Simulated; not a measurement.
**Single-point calculation of CaIrSi₃**

System: CaIrSi₃ (I4mm, 5 atoms in the cell).
Method: DFT PBEsol, spin-orbit coupling, plane waves, PAW.

The structure derives from a Materials Project entry. It belongs to a series of runs on one base structure; here: spin-orbit coupling: topological invariants. Figures and captions count atoms from 1; the log counts them from 0 in places.

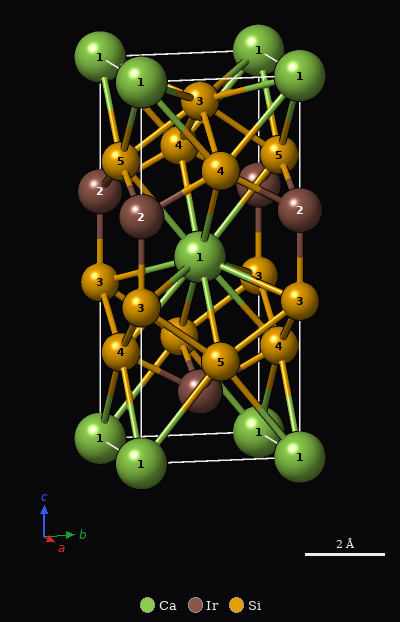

The input geometry (ball-and-stick view of the cell 2 times as large as that of the calculation, set on its symmetry axes, seen slightly off an axis; atoms are numbered from 1 in the order of the input).

## Input
```yaml
crystal:
  lattice:
    - [-2.0945031839, 2.0945031839, 4.9432821661]
    - [2.0945031839, -2.0945031839, 4.9432821661]
    - [2.0945031839, 2.0945031839, -4.9432821661]
  atoms:
    - { symbol: Ca, position: [0.99997465, 0.99997465, 0.0] }
    - { symbol: Ir, position: [0.64711824, 0.64711824, 0.0] }
    - { symbol: Si, position: [0.40895194, 0.40895194, 0.0] }
    - { symbol: Si, position: [0.25904259, 0.75904259, 0.5] }
    - { symbol: Si, position: [0.75904259, 0.25904259, 0.5] }
basis:
  ecutwfc: 420
  ecutrho_ratio: 4
kpoints:
  mp_grid: { grid: [6, 6, 6] }
hamiltonian:
  xc: pbesol
scf:
  occupations: { method: gaussian, width: 0.05 }
output:
  forces: true
  stress: true
  eigenvalues: true
  populations: true
  topological_invariants: true
magnetization:
  noncollinear: true
  spin_orbit: true
```

Launch command:
```bash
dft run input.yaml --threads 8 --pin off --max-ram 15360MiB --backend cpu --events-out ev --progress --plain --runs-dir out
```

## What the program printed
```
band count auto-derived: 60 (N_el = 39.0; filled up to band 39; 50 without output.topological_invariants, output.pair_interaction, output.eigenstates.de_dk, output.active_space.bands or, under a hybrid functional, output.transmission)
Engine: dft, aarch64-unknown-linux-gnu
Pseudopotentials: kind: paw_fr
Pseudopotential: Ca, paw_fr, valence charge 10, recommended cutoff 420 eV (normal), Ca.paw#standard-fr
Pseudopotential: Ir, paw_fr, valence charge 17, recommended cutoff 420 eV (normal), Ir.paw#standard-fr
Pseudopotential: Si, paw_fr, valence charge 4, recommended cutoff 420 eV (normal), Si.paw#standard-fr
Functional definition: PBEsol
  exchange = pbesol_x
  correlation = pbesol_c
non-collinear run that drives no moment, with spin-orbit: no starting moment large enough to seed its density (crystal.atoms[].spin), no starting occupations that ask for one, no magnetisation constraint and no magnetic field, so the semilocal B_xc is pinned to zero
Crystal: 5 atoms, lattice volume = 86.744 Å³
Basis set: ecut = 420 eV, 1661 PW (Γ), exchange–correlation on 80×80×80 points (8 copies of the dense FFT grid, shifted against one another)
Bands: 60, of which v1, the nominal top of the filled ones, is band 39 counted from 1 (38 counted from 0)
Symmetry: 8 space group operations + 8 with time reversal
Magnetic group: BNS 107.228 (UNI 888), of the structure as read, at distance tolerance 4.4e-5 Å
k-points: 30 of 216 (time reversal used)
Projection manifold: j_resolved (fully-relativistic pseudo-atomic orbitals)
Non-local potential: Ca, projectors of the file, l = 0: 3, l = 1: 4, l = 2: 4
Non-local potential: Ir, projectors of the file, l = 0: 3, l = 1: 4, l = 2: 4, l = 3: 2
Non-local potential: Si, projectors of the file, l = 0: 2, l = 1: 4, l = 2: 4
PAW form: soft (Blöchl's): semilocal exchange-correlation on the pseudo side does not see the compensation charge
PAW frozen core: Ca, regenerated for the run's functional, and the local potential with it (the file was generated under x = pbe(κ = 0.804, μ = 0.2195149727645171), c = pbe(β = 0.06672455060314922))
PAW frozen core: Ir, regenerated for the run's functional, and the local potential with it (the file was generated under x = pbe(κ = 0.804, μ = 0.2195149727645171), c = pbe(β = 0.06672455060314922))
PAW frozen core: Si, regenerated for the run's functional, and the local potential with it (the file was generated under x = pbe(κ = 0.804, μ = 0.2195149727645171), c = pbe(β = 0.06672455060314922))
PAW one-centre angular grid: Ca, 110 points (default); XC on 64 Gauss nodes
PAW one-centre angular grid: Ir, 590 points (default); XC on 64 Gauss nodes
PAW one-centre angular grid: Si, 110 points (default); XC on 64 Gauss nodes
Initial density: superposition of atomic densities (chi_scale 0.1, normalization cell, long waves kept (reshape's long-wave potential 0.00 eV rms))
Initial wavefunctions: pseudopotential atomic-orbital guess
Functional: x = pbesol(κ = 0.804, μ = 0.12345679012345678), c = pbesol(β = 0.046)
SCF iter   1: F=—  HF=-15493.742370 eV  |F-HF|=—  |Δ(HF+E_count)|=         —  Δρ=7.46e-2  dr2=8.72e0  dr2_m=0.00e0 (ungated)  ethr=3.10e-3  |M|=0.00e0 ∫|m|=0.00e0 μB  |m|>n=0.0e0 m-floor=0.0e0 τ_xc=0.0e0  β_m=0.30  ⟨swp⟩=6.9  Hψ=10092  notcnv=0  defer=180
preconditioner: auto → Kerker (q_TF=auto, 2.388 Å⁻¹)  [metal: Δε(μ)=0.036 eV  Ē_g=7.684 eV  σ=0.050 eV  W_gap=0.38  n_scr=14 (ndim 8)  ℏωp=19.1 eV  f_vac=0.000  D(μ)=1.22/eV (n_scr^D=2)]
spin=Noncollinear: Kerker preconditioning applied to the charge; magnetization (m_x, m_y, m_z) channels mix plain (no charge-response kernel on spin).
SCF iter   2: F=—  HF=-15492.456785 eV  |F-HF|=—  |Δ(HF+E_count)|=    1.29e0  Δρ=3.58e-2  dr2=1.95e0  dr2_m=0.00e0 (ungated)  ethr=3.10e-3  |M|=0.00e0 ∫|m|=0.00e0 μB  |m|>n=0.0e0 m-floor=0.0e0 τ_xc=0.0e0  β_m=0.41  ⟨swp⟩=2.6  Hψ=2847  notcnv=0  defer=442
SCF iter   3: F=—  HF=-15492.052256 eV  |F-HF|=—  |Δ(HF+E_count)|=   4.05e-1  Δρ=1.58e-2  dr2=3.96e-1  dr2_m=0.00e0 (ungated)  ethr=3.10e-3  |M|=0.00e0 ∫|m|=0.00e0 μB  |m|>n=0.0e0 m-floor=0.0e0 τ_xc=0.0e0  β_m=0.70  ⟨swp⟩=3.2  Hψ=2391  notcnv=0  defer=446
SCF iter   4: F=—  HF=-15491.936055 eV  |F-HF|=—  |Δ(HF+E_count)|=   1.16e-1  Δρ=2.67e-3  dr2=6.05e-3  dr2_m=0.00e0 (ungated)  ethr=1.02e-3  |M|=0.00e0 ∫|m|=0.00e0 μB  |m|>n=0.0e0 m-floor=0.0e0 τ_xc=0.0e0  β_m=0.85  ⟨swp⟩=3.7  Hψ=3069  notcnv=0  defer=442
SCF iter   5: F=—  HF=-15491.935034 eV  |F-HF|=—  |Δ(HF+E_count)|=   1.02e-3  Δρ=6.05e-4  dr2=6.26e-4  dr2_m=0.00e0 (ungated)  ethr=1.55e-5  |M|=0.00e0 ∫|m|=0.00e0 μB  |m|>n=0.0e0 m-floor=0.0e0 τ_xc=0.0e0  β_m=0.93  ⟨swp⟩=2.0  Hψ=2509  notcnv=0  defer=446
SCF iter   6: F=—  HF=-15491.934941 eV  |F-HF|=—  |Δ(HF+E_count)|=   9.24e-5  Δρ=2.11e-4  dr2=7.65e-5  dr2_m=0.00e0 (ungated)  ethr=1.61e-6  |M|=0.00e0 ∫|m|=0.00e0 μB  |m|>n=0.0e0 m-floor=0.0e0 τ_xc=0.0e0  β_m=0.96  ⟨swp⟩=2.0  Hψ=2207  notcnv=0  defer=446
SCF iter   7: F=—  HF=-15491.935029 eV  |F-HF|=—  |Δ(HF+E_count)|=   8.81e-5  Δρ=4.63e-5  dr2=2.50e-6  dr2_m=0.00e0 (ungated)  ethr=1.96e-7  |M|=0.00e0 ∫|m|=0.00e0 μB  |m|>n=0.0e0 m-floor=0.0e0 τ_xc=0.0e0  β_m=0.98  ⟨swp⟩=2.5  Hψ=2351  notcnv=0  defer=446
SCF iter   8: F=—  HF=-15491.935029 eV  |F-HF|=—  |Δ(HF+E_count)|=   2.10e-7  Δρ=1.22e-5  dr2=1.75e-7  dr2_m=0.00e0 (ungated)  ethr=6.40e-9  |M|=0.00e0 ∫|m|=0.00e0 μB  |m|>n=0.0e0 m-floor=0.0e0 τ_xc=0.0e0  β_m=0.99  ⟨swp⟩=2.0  Hψ=2286  notcnv=0  defer=446
SCF iter   9: F=-15491.935029 eV  HF=-15491.935029 eV  |F-HF|=3.67e-9  |Δ(HF+E_count)|=   2.91e-8  Δρ=2.67e-6  dr2=9.55e-9  dr2_m=0.00e0 (ungated)  ethr=2.56e-10  |M|=0.00e0 ∫|m|=0.00e0 μB  |m|>n=0.0e0 m-floor=0.0e0 τ_xc=0.0e0  ⟨swp⟩=12.0  Hψ=9577  notcnv=0
Converged-ψ floor refinement (derivative, response, wavefunction or occupation consumer): ⟨swp⟩=8.8  Hψ=13077  notcnv=0
SCF 1 converged in 9 iterations: F = -15491.935029 eV  dr2 = 9.55e-9
  greatest PAW one-centre occupation: 1.000 electrons in one spin orbital (limit 2), on the Ir atom at site 1 (counted from 0), in its partial waves of l = 0
NSCF: frozen V_eff on 63 k-points
SCF converged after 9 iterations
Magnetization: |M| = 0.0000 μB,  M = (+0.0000, +0.0000, +0.0000) μB
Absolute magnetization: 0.0000 μB (∫|m|)
  site 0: m = (+0.0000, +0.0000, +0.0000) μB, |m| = 0.0000 μB  (R = 1.28 Å)
  site 1: m = (+0.0000, +0.0000, +0.0000) μB, |m| = 0.0000 μB  (R = 0.97 Å)
  site 2: m = (+0.0000, +0.0000, +0.0000) μB, |m| = 0.0000 μB  (R = 0.97 Å)
  site 3: m = (+0.0000, +0.0000, +0.0000) μB, |m| = 0.0000 μB  (R = 0.98 Å)
  site 4: m = (+0.0000, +0.0000, +0.0000) μB, |m| = 0.0000 μB  (R = 0.98 Å)
Free energy (F): -15491.935029 eV
Harris-Foulkes:  -15491.935029 eV  (|F-HF|=3.67e-9)
Internal energy: -15491.932502 eV  (E = F + TS)
E sigma→0 (E₀):  -15491.933765 eV
Entropy (-TS):   -0.002527 eV (-0.505 meV/atom)
Fermi energy:    11.485759 eV
--- Per-component energies (eV) ---
  E_band       = -346.427272
  E_kinetic    = 1027.227984
  E_local      = -2936.725222  (includes V_loc(G=0)·N_el)
  E_nonlocal   = 208.472629
  E_hartree    = 1136.857255
  E_xc         = -569.994525
  E_vxc        = -615.402610  (∫ρ·V_xc dr)
  E_paw        = -11446.662987  (= ΣΔE_a)
  E_vpaw       = -303.712768  (= ΣTr[D̂ρ^β])
  E_aug_tail   = 0.000081  (compensation charges beyond the density's cutoff)
  E_ewald      = -2911.592134
  E_core_change = 0.484417  (= ΣΔE_core)
  E_smearing   = -0.002527  (= −TS)
  E_closure    = -0.000000  (closes the sum)
  Σ components = -15491.935029   (vs F -15491.935029, Δ=0.00e0)
--- Forces (eV/Å), atoms counted from 1 ---
  atom   1  Ca    -0.00000000     0.00000000    -0.03965436
  atom   2  Ir     0.00000000    -0.00000000    -0.01359117
  atom   3  Si    -0.00000000     0.00000000     0.21753585
  atom   4  Si    -0.00000000     0.00000000    -0.08217321
  atom   5  Si     0.00000000    -0.00000000    -0.08217321
  max |Σ_I F_I| component: 5.61e-5 eV/Å
--- Stress (GPa, compression-positive) ---
       -1.876676       0.000000      -0.000000
        0.000000      -1.876676      -0.000000
       -0.000000       0.000000      -1.925071
  P = ⅓ Tr σ = -1.8928 GPa (-18.928 kbar)
--- Band table (eV; the first three rows and the last of 30) ---
  k-point 0: bands = ["-80.3676", "-80.3676", "-47.3282", "-47.3282", "-33.8151", "-33.8151", "-33.7921", "-33.7921", "-28.7369", "-28.7369", "-10.1333", "-10.1333", "-9.7769", "-9.7769", "-9.7258", "-9.7258", "-0.4905", "-0.4905", "4.7959", "4.7959", "5.0799", "5.0799", "6.2469", "6.2469", "6.4901", "6.4901", "7.2814", "7.2814", "8.6130", "8.6130", "8.8682", "8.8682", "9.1633", "9.1633", "10.2017", "10.2017", "10.4723", "10.4723", "11.8369", "11.8369", "12.2642", "12.2642", "12.3605", "12.3605", "14.5154", "14.5154", "15.4950", "15.4950", "15.9056", "15.9056", "15.9432", "15.9432", "16.3718", "16.3718", "17.0283", "17.0283", "17.2350", "17.2350", "17.2387", "17.2387"]
  k-point 1: bands = ["-80.3676", "-80.3676", "-47.3284", "-47.3283", "-33.8155", "-33.8150", "-33.7931", "-33.7931", "-28.7357", "-28.7356", "-10.1405", "-10.1376", "-9.7825", "-9.7792", "-9.7399", "-9.7395", "-0.0458", "-0.0268", "4.3153", "4.3906", "4.8425", "4.8863", "5.8912", "5.9572", "6.5316", "6.7717", "7.6667", "7.7056", "8.0152", "8.0683", "8.5741", "8.8625", "9.3724", "9.4205", "10.1621", "10.2367", "10.5383", "10.6991", "11.0451", "11.0554", "11.7936", "11.8474", "13.4940", "13.6223", "14.4220", "14.6180", "15.2669", "15.2906", "15.8838", "15.9135", "15.9321", "15.9761", "16.2356", "16.2574", "16.9669", "17.0311", "17.2005", "17.2299", "18.1442", "18.1956"]
  k-point 2: bands = ["-80.3676", "-80.3676", "-47.3287", "-47.3285", "-33.8158", "-33.8153", "-33.7952", "-33.7952", "-28.7333", "-28.7333", "-10.1520", "-10.1485", "-9.7890", "-9.7850", "-9.7647", "-9.7639", "1.2020", "1.2240", "3.4458", "3.4808", "4.4095", "4.4778", "5.6049", "5.6861", "6.8266", "6.9829", "7.2836", "7.3361", "7.7578", "7.8854", "8.2592", "8.6813", "9.0601", "9.3267", "9.4170", "9.5058", "9.6771", "9.8243", "10.5882", "10.6458", "14.0408", "14.3753", "14.3807", "14.3980", "14.7683", "14.8051", "15.7714", "15.8624", "15.9794", "15.9876", "16.1462", "16.1601", "16.2316", "16.3553", "16.8815", "16.9302", "17.0313", "17.0605", "17.9374", "17.9571"]
  k-point 29: bands = ["-80.3676", "-80.3676", "-47.3283", "-47.3283", "-33.8152", "-33.8152", "-33.7921", "-33.7921", "-28.7366", "-28.7366", "-10.1385", "-10.1385", "-9.7849", "-9.7849", "-9.7261", "-9.7261", "0.0904", "0.0904", "3.1539", "3.1539", "4.8842", "4.8842", "6.4600", "6.4600", "6.8764", "6.8764", "6.9938", "6.9938", "8.6344", "8.6344", "8.9382", "8.9382", "9.2198", "9.2198", "10.0095", "10.0095", "11.1047", "11.1047", "13.3321", "13.3321", "13.5303", "13.5303", "14.0290", "14.0290", "14.1809", "14.1809", "15.0795", "15.0795", "15.2050", "15.2050", "15.6894", "15.6894", "15.7405", "15.7405", "16.3389", "16.3389", "16.5120", "16.5120", "17.2892", "17.2892"]
--- Löwdin populations: 5 sites ---
  site symbol       q [e]
     0     Ca      8.3675
     1     Ir     16.8820
     2     Si      4.4778
     3     Si      4.2739
     4     Si      4.2739
  spilling = 0.018591 (of n_electrons = 39.000000)
--- Topological invariants of the lowest 39 bands, as many as the electrons (of this functional, at the state reached) ---
  no Z2 indices: the filled and the empty bands touch
  bands 39 and 40 are not found separated in these cells of the mesh, within one of each symmetry-equivalent set of those that the search began with, neighbours on one line: 56
    smallest gap kept 0 eV, known to 4.4e-4 eV, at k = (0.3333, 0.3333, 0.6667) in reciprocal vectors, cells: 56
  smallest direct gap kept (no minimum is searched for): 0 eV, known to 4.4e-4 eV, at k = (0.3333, 0.3333, -0.3333) in reciprocal vectors
  plane       ν
  k1 = 0      –   in a cell that reaches it, or an image of one, bands 39 and 40 touch: smallest gap kept 0 eV, known to 4.4e-4 eV, at k = (0.0000, 0.0000, 0.5000) in reciprocal vectors
  k1 = 1/2    –   in a cell that reaches it, or an image of one, bands 39 and 40 touch: smallest gap kept 0 eV, known to 4.4e-4 eV, at k = (0.5000, 0.5000, 0.0000) in reciprocal vectors
  k2 = 0      –   in a cell that reaches it, or an image of one, bands 39 and 40 touch: smallest gap kept 0 eV, known to 4.4e-4 eV, at k = (0.0000, 0.0000, 0.5000) in reciprocal vectors
  k2 = 1/2    –   in a cell that reaches it, or an image of one, bands 39 and 40 touch: smallest gap kept 0 eV, known to 4.4e-4 eV, at k = (0.5000, 0.5000, 0.0000) in reciprocal vectors
  k3 = 0      –   in a cell that reaches it, or an image of one, bands 39 and 40 touch: smallest gap kept 0 eV, known to 4.4e-4 eV, at k = (0.5000, 0.5000, 0.0000) in reciprocal vectors
  k3 = 1/2    –   in a cell that reaches it, or an image of one, bands 39 and 40 touch: smallest gap kept 0 eV, known to 4.4e-4 eV, at k = (0.3333, 0.3333, 0.6667) in reciprocal vectors
```

## File populations.tsv
```
# site	symbol	l	j	q
# orbitals = lowdin
# n_electrons = 39.000000
# spilling = 0.018591
0	Ca	0_3S	0.5	1.985184
0	Ca	0_4S	0.5	0.395590
0	Ca	1_3P	0.5	1.995769
0	Ca	1_3P	1.5	3.990950
1	Ir	0_5S	0.5	1.966881
1	Ir	0_6S	0.5	0.730273
1	Ir	1_5P	0.5	1.996205
1	Ir	1_5P	1.5	3.985206
1	Ir	2_5D	1.5	3.422782
1	Ir	2_5D	2.5	4.780616
2	Si	0_3S	0.5	1.388987
2	Si	1_3P	0.5	1.030115
2	Si	1_3P	1.5	2.058649
3	Si	0_3S	0.5	1.392775
3	Si	1_3P	0.5	0.965158
3	Si	1_3P	1.5	1.915942
4	Si	0_3S	0.5	1.392775
4	Si	1_3P	0.5	0.965158
4	Si	1_3P	1.5	1.915942
```

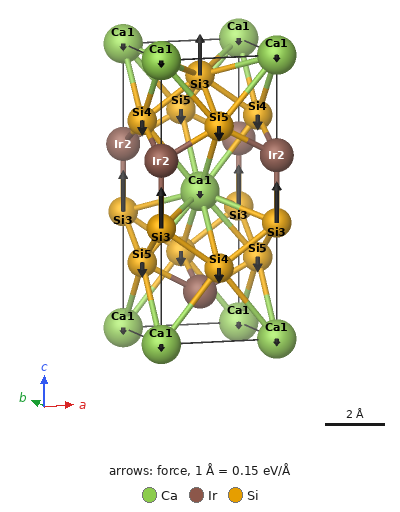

Forces on the atoms as black arrows (ball-and-stick view of the cell 2 times as large as that of the calculation, set on its symmetry axes, seen slightly off an axis; atoms are numbered from 1 in the order of the input); the smallest are left out. The largest act on Si3 (0.22 eV/Å); Si4, Si5 (0.08 eV/Å). The geometry is not a stationary point of this energy.

## Summary

- outcome: converged
- space group (tolerance 0.01 Å): I4mm (107)
- electrons treated: 39
- free energy: −15491.9350 eV
- Fermi energy: 11.486 eV
- gap on the k-point mesh: none (metallic)
- net moment of the cell: 0.00 μB
- integrated absolute moment: 0.00 μB
- pressure: −1.89 GPa
- largest force (length of the vector): 0.218 eV/Å
- hardware: 8 threads of Arm Neoverse V2, 24 GiB of memory available, shared host
- wall time: 13 min (CPU time 1.5 h)
- peak memory: 3.7 GiB
